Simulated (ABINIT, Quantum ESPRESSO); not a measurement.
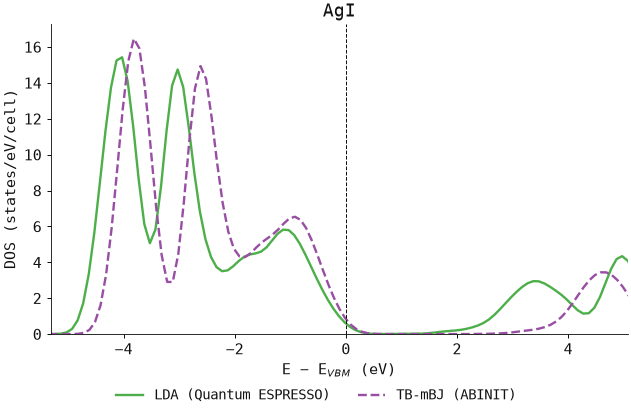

Total densities of states of wurtzite AgI, space group P6_3mc (No. 186), 4 atoms in the cell (a = 4.590 Å, c = 7.520 Å (hexagonal axes)), by two methods on the same cell. The DOS curves are built from the levels of the k mesh with Gaussians 0.55 eV wide, which also blur the band edges; ripples of that width can come from the mesh. Each is counted from its own valence-band top.

What changes from one method to the other?

LDA (Quantum ESPRESSO) gives a gap of 1.08 eV and TB-mBJ (ABINIT) gives a gap of 2.71 eV. No single filled peak stands out in both curves.

Settings. LDA (Quantum ESPRESSO): GBRV 1.5 LDA, no spin polarisation, no spin-orbit coupling, 7×7×4 k mesh, 762 eV cutoff, Fermi-Dirac smearing of 0.05 eV (Quantum ESPRESSO 7.5). TB-mBJ (ABINIT): JTH PAW LDA v2.0, no spin polarisation, no spin-orbit coupling, 7×7×4 k mesh, 544 eV cutoff, Fermi-Dirac smearing of 0.05 eV (ABINIT 10.8.3 (patched build)).

Gaps are the smallest over all k points computed. The two runs differ in program as well. Spin-orbit coupling is left out, which matters for I. LDA, GGA and most meta-GGA functionals understate gaps. TB-mBJ (ABINIT): the constant c of TB-mBJ comes from the pseudo density here, which moves gaps by up to 0.3 eV between sets of potentials. TB-mBJ (ABINIT): the PAW data sets were made with another functional.

Wall times with 4 atoms in the input: LDA band structure in Quantum ESPRESSO, 8.2 min on 2 MPI ranks of Intel Xeon Platinum 8259CL (Skylake/Cascade Lake). The times give a sense of scale. The hosts were shared with other jobs, which can slow a run.
